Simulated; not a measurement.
**InTe: molecular dynamics (part 2 of 2)**

InTe (Fm-3m, 16 atoms in the cell); DFT PBE, scalar-relativistic, plane waves, PAW, no spin polarisation; cutoff 420 eV, 2×2×2 k-mesh, Fermi–Dirac smearing of 0.0689 eV. The structure derives from an entry of the Crystallography Open Database. Some settings of this run were made unusual or wrong on purpose.

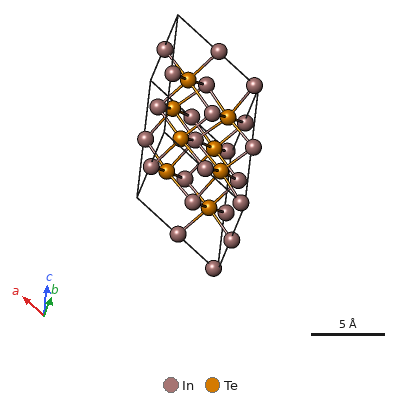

**Figure 1.** The geometry at step 10 of the log (ball-and-stick view of the cell of the calculation, seen at an oblique angle).

File md.tsv
```
# step	time_fs	lagrangian_ev	e_kin_ev	conserved_ev	temperature_k	n_scf	instantaneous_pressure_gpa	pulay_correction_pressure_gpa	volume_ang3	basis_selection	selection_volumetric_strain	selection_max_deviatoric_strain	pulay_correction_read	pulay_correction_kernel_widenings	a_ang	b_ang	c_ang	alpha_deg	beta_deg	gamma_deg	quantum_kinetic_energy_ev	gyration_radius_ang	target_temperature_k	e_deformation_potential
0	0.000000	-1.0062243840e5	1.5511199872e0	-1.0062088728e5	800.0000	7	1.7826613409e1	4.8872359689e-2	nan	nan	nan	nan	nan	nan	nan	nan	nan	nan	nan	nan	nan	nan	nan	0.0000000000e0
1	12.000000	-1.0062231270e5	1.4275575427e0	-1.0062088514e5	736.2719	6	1.7957095363e1	4.9053193149e-2	nan	nan	nan	nan	nan	nan	nan	nan	nan	nan	nan	nan	nan	nan	nan	0.0000000000e0
2	24.000000	-1.0062197812e5	1.1011141058e0	-1.0062087701e5	567.9066	6	1.8296974216e1	4.9467236893e-2	nan	nan	nan	nan	nan	nan	nan	nan	nan	nan	nan	nan	nan	nan	nan	0.0000000000e0
3	36.000000	-1.0062156612e5	7.0049287543e-1	-1.0062086563e5	361.2837	6	1.8701638663e1	4.9890091076e-2	nan	nan	nan	nan	nan	nan	nan	nan	nan	nan	nan	nan	nan	nan	nan	0.0000000000e0
4	48.000000	-1.0062125316e5	3.9580329294e-1	-1.0062085735e5	204.1381	6	1.8995994529e1	5.0181874842e-2	nan	nan	nan	nan	nan	nan	nan	nan	nan	nan	nan	nan	nan	nan	nan	0.0000000000e0
5	60.000000	-1.0062116501e5	3.0747971223e-1	-1.0062085753e5	158.5846	4	1.9064666599e1	5.0303325124e-2	nan	nan	nan	nan	nan	nan	nan	nan	nan	nan	nan	nan	nan	nan	nan	0.0000000000e0
6	72.000000	-1.0062130038e5	4.3567969807e-1	-1.0062086470e5	224.7046	4	1.8911552794e1	5.0294040960e-2	nan	nan	nan	nan	nan	nan	nan	nan	nan	nan	nan	nan	nan	nan	nan	0.0000000000e0
7	84.000000	-1.0062155118e5	6.7863847918e-1	-1.0062087254e5	350.0121	4	1.8638006284e1	5.0207474516e-2	nan	nan	nan	nan	nan	nan	nan	nan	nan	nan	nan	nan	nan	nan	nan	0.0000000000e0
8	96.000000	-1.0062179385e5	9.1727204900e-1	-1.0062087657e5	473.0889	4	1.8362358294e1	5.0084232528e-2	nan	nan	nan	nan	nan	nan	nan	nan	nan	nan	nan	nan	nan	nan	nan	0.0000000000e0
9	108.000000	-1.0062195835e5	1.0815192604e0	-1.0062087683e5	557.8004	4	1.8155227485e1	4.9952211181e-2	nan	nan	nan	nan	nan	nan	nan	nan	nan	nan	nan	nan	nan	nan	nan	0.0000000000e0
10	120.000000	-1.0062203280e5	1.1571642355e0	-1.0062087564e5	596.8148	6	1.8031467484e1	4.9837046696e-2	nan	nan	nan	nan	nan	nan	nan	nan	nan	nan	nan	nan	nan	nan	nan	0.0000000000e0
11	132.000000	-1.0062203113e5	1.1562470498e0	-1.0062087489e5	596.3418	4	1.7978830088e1	4.9775573357e-2	nan	nan	nan	nan	nan	nan	nan	nan	nan	nan	nan	nan	nan	nan	nan	0.0000000000e0
12	144.000000	-1.0062196445e5	1.0895792925e0	-1.0062087487e5	561.9575	4	1.7984655418e1	4.9797423618e-2	nan	nan	nan	nan	nan	nan	nan	nan	nan	nan	nan	nan	nan	nan	nan	0.0000000000e0
13	156.000000	-1.0062183535e5	9.6075228513e-1	-1.0062087459e5	495.5141	4	1.8041692675e1	4.9903428738e-2	nan	nan	nan	nan	nan	nan	nan	nan	nan	nan	nan	nan	nan	nan	nan	0.0000000000e0
14	168.000000	-1.0062165228e5	7.7963729651e-1	-1.0062087265e5	402.1029	4	1.8137796311e1	5.0062644558e-2	nan	nan	nan	nan	nan	nan	nan	nan	nan	nan	nan	nan	nan	nan	nan	0.0000000000e0
15	180.000000	-1.0062144956e5	5.8094805405e-1	-1.0062086862e5	299.6277	4	1.8242442675e1	5.0225970325e-2	nan	nan	nan	nan	nan	nan	nan	nan	nan	nan	nan	nan	nan	nan	nan	0.0000000000e0
16	192.000000	-1.0062129119e5	4.2684014048e-1	-1.0062086435e5	220.1455	4	1.8304063120e1	5.0342455706e-2	nan	nan	nan	nan	nan	nan	nan	nan	nan	nan	nan	nan	nan	nan	nan	0.0000000000e0
17	204.000000	-1.0062124208e5	3.7912138019e-1	-1.0062086296e5	195.5343	6	1.8272175255e1	5.0376880159e-2	nan	nan	nan	nan	nan	nan	nan	nan	nan	nan	nan	nan	nan	nan	nan	0.0000000000e0
```

Trajectory as extended XYZ (Å, eV, eV/Å), 6 of the 18 frames kept, from step=0 to step=17
```
16
Lattice="-5.8082 5.8082 0.0000 0.0000 5.8082 -5.8082 -5.8082 0.0000 -5.8082" Properties=species:S:1:pos:R:3:forces:R:3 step=0 time_fs=0.0 energy=-100622.43840 temperature=800.0 pressure_GPa=17.83
In   -2.9041    2.9041   -5.8082    0.0000   0.0000   0.0000
In   -2.9041    0.0000   -2.9041    0.0000   0.0000   0.0000
In    0.0000    2.9041   -2.9041    0.0000   0.0000   0.0000
In    0.0000    0.0000    0.0000    0.0000   0.0000   0.0000
In   -5.8082    5.8082   -5.8082    0.0000   0.0000   0.0000
In   -5.8082    2.9041   -2.9041    0.0000   0.0000   0.0000
In   -2.9041    5.8082   -2.9041    0.0000   0.0000   0.0000
In   -2.9041    2.9041    0.0000    0.0000   0.0000   0.0000
Te   -5.8082    5.8082   -8.7123    0.0000   0.0000   0.0000
Te   -5.8082    2.9041   -5.8082    0.0000   0.0000   0.0000
Te   -2.9041    5.8082   -5.8082    0.0000   0.0000   0.0000
Te   -2.9041    2.9041   -2.9041    0.0000   0.0000   0.0000
Te   -8.7123    8.7123   -8.7123    0.0000   0.0000   0.0000
Te   -8.7123    5.8082   -5.8082    0.0000   0.0000   0.0000
Te   -5.8082    8.7123   -5.8082    0.0000   0.0000   0.0000
Te   -5.8082    5.8082   -2.9041    0.0000   0.0000   0.0000
16
Lattice="-5.8082 5.8082 0.0000 0.0000 5.8082 -5.8082 -5.8082 0.0000 -5.8082" Properties=species:S:1:pos:R:3:forces:R:3 step=3 time_fs=36.0 energy=-100621.56612 temperature=361.3 pressure_GPa=18.70
In   -2.8115    2.9738   -5.7990   -0.4362  -0.2906  -0.1945
In   -2.9115   -0.1051   -2.9767    0.1297   0.3463   0.6848
In   -0.0502    2.8243   -2.9280    0.5294   0.2013   0.5486
In   -0.1271    0.1422    0.0667    0.1999  -0.7338  -0.4840
In   -5.7684    5.8350   -5.7365   -1.1126  -0.2928  -0.7613
In   -5.6754    2.9686   -2.8638   -0.5459  -0.8949   0.0070
In   -2.8115    5.9067   -2.9508   -0.4127  -1.0348   0.2609
In   -2.9502    2.9937   -0.0306    0.5121  -0.6627   0.0082
Te   -5.7872    5.8203   -8.7173   -0.0056  -0.2197   0.4284
Te   -5.7698    2.9088   -5.8642   -0.2561   0.3520   0.2722
Te   -3.0424    5.8211   -5.8638    1.0455   0.2177  -0.0689
Te   -2.8735    2.9400   -3.0124   -0.0066  -0.3340   0.8981
Te   -8.6844    8.6107   -8.6135   -0.0910   0.9173  -0.6862
Te   -8.7859    5.7472   -5.7157    0.1492   0.8452  -1.2075
Te   -5.8039    8.6476   -5.7069    0.1241   0.6567  -0.8698
Te   -5.8329    5.6945   -2.9848    0.1767   0.9270   1.1640
16
Lattice="-5.8082 5.8082 0.0000 0.0000 5.8082 -5.8082 -5.8082 0.0000 -5.8082" Properties=species:S:1:pos:R:3:forces:R:3 step=7 time_fs=84.0 energy=-100621.55118 temperature=350.0 pressure_GPa=18.64
In   -2.7624    3.0210   -5.8154   -0.5474  -0.2626  -0.0205
In   -2.8990   -0.1861   -2.9735    0.1717   0.5594   0.0345
In   -0.0285    2.7517   -2.8787    0.6221   0.2959   0.0686
In   -0.2576    0.2091    0.0823    0.5765  -0.8188  -0.2319
In   -5.8907    5.8259   -5.7536   -0.7556  -0.0429  -0.1849
In   -5.5930    2.9127   -2.8114   -0.8119  -0.5694  -0.1837
In   -2.7609    5.8707   -2.9752   -0.6646  -0.7693   0.0961
In   -2.9277    3.0074   -0.0675    0.5081  -0.4153   0.1884
Te   -5.7585    5.8027   -8.6696    0.0332  -0.3119  -0.0339
Te   -5.7539    2.9654   -5.8904   -0.1421   0.1599   0.7478
Te   -3.0837    5.8688   -5.9386    0.3680   0.1373   0.4509
Te   -2.8326    2.9375   -3.0269    0.0522  -0.4440   0.7407
Te   -8.6602    8.6054   -8.5886   -0.0319   0.4737  -1.0314
Te   -8.8644    5.7898   -5.7625    0.0559   0.7124  -0.7565
Te   -5.7774    8.6589   -5.6942    0.1820   0.6721  -0.5223
Te   -5.8367    5.6756   -2.9308    0.3838   0.6233   0.6379
16
Lattice="-5.8082 5.8082 0.0000 0.0000 5.8082 -5.8082 -5.8082 0.0000 -5.8082" Properties=species:S:1:pos:R:3:forces:R:3 step=10 time_fs=120.0 energy=-100622.03280 temperature=596.8 pressure_GPa=18.03
In   -2.7923    3.0234   -5.8345   -0.1932  -0.1073   0.0984
In   -2.8685   -0.1782   -2.9537    0.1052   0.6536  -0.5917
In    0.0642    2.7348   -2.8239    0.2241   0.4180  -0.4460
In   -0.2884    0.1565    0.0620    0.6523  -0.4023   0.2522
In   -6.0842    5.8119   -5.7995    0.2317   0.5440   0.5328
In   -5.6285    2.7925   -2.7933   -0.4876   0.2664  -0.4355
In   -2.8017    5.7401   -2.9805   -0.3648   0.1532  -0.1703
In   -2.8481    2.9612   -0.0736    0.0269   0.3235   0.3791
Te   -5.7344    5.7548   -8.6314   -0.0884  -0.2981  -0.4700
Te   -5.7589    3.0280   -5.8322    0.1426  -0.3935   0.7304
Te   -3.0613    5.9200   -5.9511   -0.5957  -0.1578   0.6610
Te   -2.7974    2.8860   -2.9520    0.0001  -0.4073  -0.0329
Te   -8.6460    8.6638   -8.6805    0.1943  -0.4328  -0.5729
Te   -8.9164    5.9047   -5.8904   -0.1221  -0.0481   0.2723
Te   -5.7383    8.7431   -5.7491   -0.0390   0.2003   0.2509
Te   -5.7998    5.7369   -2.8111    0.3135  -0.3121  -0.4577
16
Lattice="-5.8082 5.8082 0.0000 0.0000 5.8082 -5.8082 -5.8082 0.0000 -5.8082" Properties=species:S:1:pos:R:3:forces:R:3 step=14 time_fs=168.0 energy=-100621.65229 temperature=402.1 pressure_GPa=18.14
In   -2.8549    3.0202   -5.8481    0.3963   0.4352  -0.0594
In   -2.8126   -0.0732   -3.0124   -0.0699  -0.2014  -0.1761
In    0.2128    2.7773   -2.8140   -0.4897   0.0405  -0.0886
In   -0.2429    0.0311    0.0803   -0.4233   0.4940   0.3975
In   -6.2864    5.8778   -5.7780    1.2269   0.3827   0.4547
In   -5.7433    2.6753   -2.8306    0.3800   0.4538   0.1618
In   -2.9022    5.5896   -3.0206    0.4821   0.3849  -0.3079
In   -2.7462    2.9545   -0.0311   -0.4974   0.5659  -0.3115
Te   -5.7184    5.6525   -8.6400   -0.2387   0.1961   0.0357
Te   -5.7418    3.0566   -5.6645    0.2822  -0.3222  -0.4398
Te   -3.1093    5.9596   -5.8821   -0.3007  -0.3822  -0.1050
Te   -2.7537    2.7660   -2.8621   -0.1622   0.3077  -0.5064
Te   -8.5979    8.6853   -8.8648    0.1498  -0.3084   0.9689
Te   -9.0061    6.0438   -6.0182   -0.1076  -0.6973   0.6297
Te   -5.6936    8.8716   -5.7890   -0.1910  -0.8296   0.2577
Te   -5.7163    5.7724   -2.7255   -0.4366  -0.5195  -0.9112
16
Lattice="-5.8082 5.8082 0.0000 0.0000 5.8082 -5.8082 -5.8082 0.0000 -5.8082" Properties=species:S:1:pos:R:3:forces:R:3 step=17 time_fs=204.0 energy=-100621.24208 temperature=195.5 pressure_GPa=18.27
In   -2.8597    3.0620   -5.8638    0.5445   0.2547  -0.1465
In   -2.7779   -0.0099   -3.0861   -0.2621  -1.0446   0.0931
In    0.2730    2.8178   -2.8234   -0.6032  -0.5999   0.2262
In   -0.2458   -0.0125    0.1406   -0.8780   0.9484  -0.1129
In   -6.3002    5.9784   -5.7034    0.8693  -0.0760   0.0668
In   -5.7918    2.6431   -2.8463    0.8891   0.2623   0.7185
In   -2.9287    5.5246   -3.0847    0.7463   0.3705   0.2367
In   -2.7246    3.0186   -0.0270   -0.3721   0.4108  -0.6549
Te   -5.7315    5.5936   -8.6489   -0.1937   0.7621   0.5653
Te   -5.6998    3.0393   -5.5752   -0.0286  -0.1048  -1.2255
Te   -3.1845    5.9507   -5.8341    0.1510   0.0295  -0.8531
Te   -2.7374    2.7033   -2.8469   -0.1857   0.9464  -0.4165
Te   -8.5461    8.6625   -8.9133   -0.3116  -0.1457   1.4206
Te   -9.0825    6.0769   -6.0462    0.5359  -0.7217   0.3069
Te   -5.6803    8.8877   -5.7881   -0.1965  -1.0688   0.0458
Te   -5.6931    5.7414   -2.7578   -0.7046  -0.2231  -0.2703
```

This output came from the following input.

Input file
```yaml
crystal:
  lattice:
    - [-5.8082130342, 5.8082130342, 0.0]
    - [0.0, 5.8082130342, -5.8082130342]
    - [-5.8082130342, 0.0, -5.8082130342]
  atoms:
    - { symbol: In, position: [0.0, 0.5, 0.5] }
    - { symbol: In, position: [0.0, 0.0, 0.5] }
    - { symbol: In, position: [0.0, 0.5, 0.0] }
    - { symbol: In, position: [0.0, 0.0, 0.0] }
    - { symbol: In, position: [0.5, 0.5, 0.5] }
    - { symbol: In, position: [0.5, 0.0, 0.5] }
    - { symbol: In, position: [0.5, 0.5, 0.0] }
    - { symbol: In, position: [0.5, 0.0, 0.0] }
    - { symbol: Te, position: [0.25, 0.75, 0.75] }
    - { symbol: Te, position: [0.25, 0.25, 0.75] }
    - { symbol: Te, position: [0.25, 0.75, 0.25] }
    - { symbol: Te, position: [0.25, 0.25, 0.25] }
    - { symbol: Te, position: [0.75, 0.75, 0.75] }
    - { symbol: Te, position: [0.75, 0.25, 0.75] }
    - { symbol: Te, position: [0.75, 0.75, 0.25] }
    - { symbol: Te, position: [0.75, 0.25, 0.25] }
basis:
  ecutwfc: 420
kpoints:
  mp_grid: { grid: [2, 2, 2], shift: [0.5, 0.5, 0.5] }
hamiltonian:
  xc: pbe
scf:
  occupations: { method: fermi_dirac, width: 0.0689 }
  lower_state_search: "off"
  convergence: { dr2_threshold: 1.0e-07 }
output:
  forces: true
  stress: true
md:
  timestep: 12.0
  n_steps: 17
  ensemble: nve
  temperature: 800.0
  initial_velocities: maxwell_boltzmann
  seed: 16646
```

Command:
```bash
dft run input.yaml --threads 4 --pin off --max-ram 5120MiB --backend cpu --events-out ev --progress --plain --runs-dir out
```

What the run reported

```json
{"quantity": "outcome", "value": "finished"}
{"quantity": "mean temperature over the second half", "value": "436 K"}
{"quantity": "trajectory", "value": "17 steps, 204 fs"}
{"quantity": "ensemble", "value": "nve"}
{"quantity": "temperature in the input", "value": "800.0 K"}
{"quantity": "time step", "value": "12.0 fs"}
{"quantity": "space group of the start (tolerance 0.01 Å)", "value": "Fm-3m (225)"}
{"quantity": "electrons treated", "value": "232"}
{"quantity": "potential energy (free energy of the electrons) (last step)", "value": "−100621.2421 eV"}
{"quantity": "Fermi energy (last step)", "value": "12.984 eV"}
{"quantity": "pressure (without the kinetic term) (last step)", "value": "18.16 GPa"}
{"quantity": "largest force (length of the vector) (last step)", "value": "1.462 eV/Å"}
{"quantity": "hardware", "value": "4 threads of Arm Neoverse V2, 24 GiB of memory available, shared host"}
{"quantity": "wall time", "value": "1.7 min (CPU time 6.5 min)"}
{"quantity": "peak memory", "value": "1.4 GiB"}
```

What went wrong

Some settings of this run were drawn to be unusual or wrong. It finished; results that depend on the unusual settings are not reference values. The program warns: the SCF threshold is looser than advised for the printed stress. So short a trajectory is not equilibrated.
